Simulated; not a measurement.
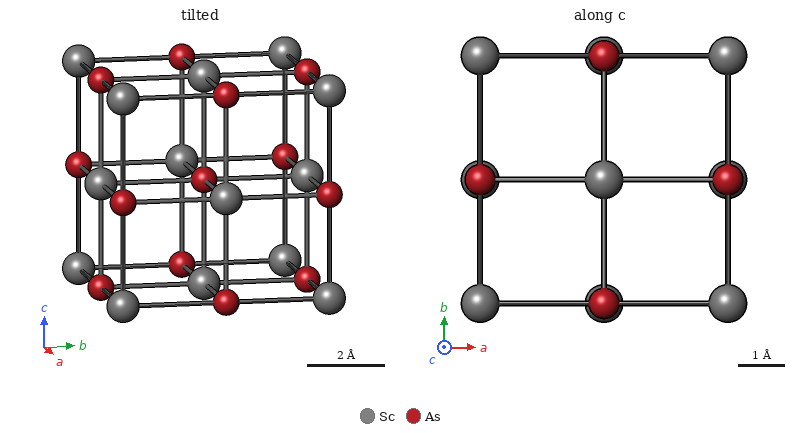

Ball-and-stick drawing of the structure, looking slightly off an axis and along the c axis. The conventional unit cell is drawn as a box.

The box has a = 5.48 Å, b = 5.48 Å, c = 5.48 Å, α = 90.00°, β = 90.00°, γ = 90.00°.

Connected in the drawing: As–Sc up to 3.45 Å (cut-off distances).

Question: Which compound is drawn?

Answer: ScAs. The cell holds 4 Sc, 4 As, counting shared atoms by their share.

Question: Name the space group.

Answer: Fm-3m (No. 225), with Sc on 4a and As on 4b.

Question: Which known structure type is this?

Answer: Rock salt (NaCl type).

Question: How far does the bonding extend?

Answer: The bonds build a three-dimensional framework.

Starting structure: a structure based on an entry of the Crystallography Open Database. Relaxation method: DFT PBE, scalar-relativistic, plane waves, PAW.

A run of the PBE cell relaxation behind this (2 atoms in its input) needed 7.6 s of wall time on 2 threads of Intel Xeon Platinum 8375C (Ice Lake), with a peak memory of 0.43 GiB. The host was shared, and the program was a development build.
